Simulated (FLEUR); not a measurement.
System: TiSe$_{2}$.

```cif
data_structure
_symmetry_space_group_name_H-M 'P 1'
_symmetry_Int_Tables_number 1
_cell_length_a 3.5360
_cell_length_b 3.5360
_cell_length_c 6.0040
_cell_angle_alpha 90.000
_cell_angle_beta 90.000
_cell_angle_gamma 120.000
_cell_volume 65.01
loop_
_atom_site_label
_atom_site_type_symbol
_atom_site_fract_x
_atom_site_fract_y
_atom_site_fract_z
_atom_site_occupancy
Se1 Se 0.66667 0.33333 0.74480 1
Se2 Se 0.33333 0.66667 0.25520 1
Ti1 Ti 0.00000 0.00000 0.00000 1
```

Space group P-3m1.

Computed with FLEUR Kohn-Sham DFT of a periodic cell, PBE, all-electron (FLEUR).

Predict the electron density between the atoms.

Answer. Ti–Se (2.55 Å): ρ is about 0.42 e/Å³ halfway.

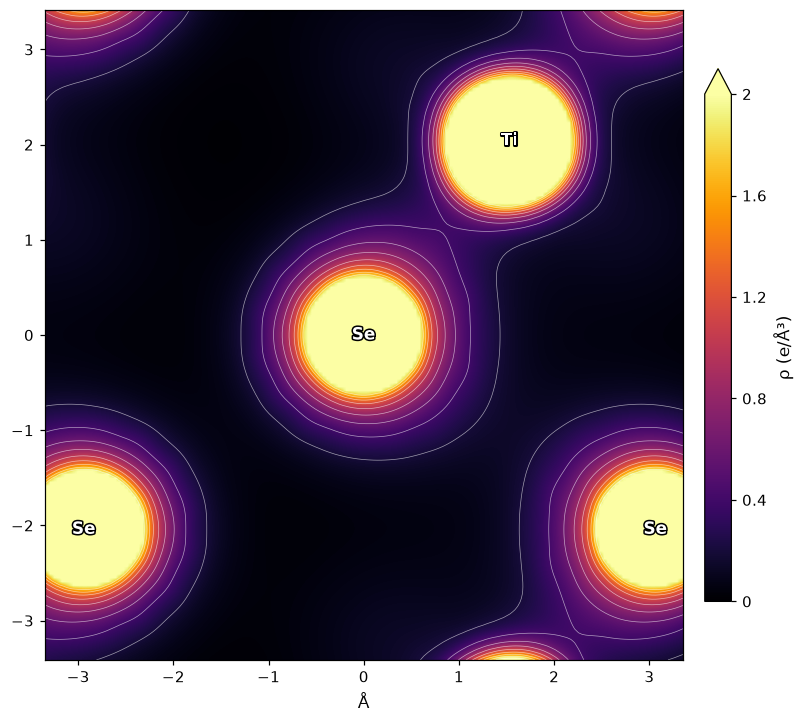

Computed electron density on the (110) plane of the conventional cell. 

The calculation treats all electrons.

Timing: the PBE single point behind this (3 atoms in its input) needed 12 s of wall time on 2 threads of Intel Xeon Platinum 8375C (Ice Lake). The command was `inpgen -f crystal.txt -profile fastHighL; OMP_NUM_THREADS=2 fleur`. The host was shared with other jobs, which can slow a run.
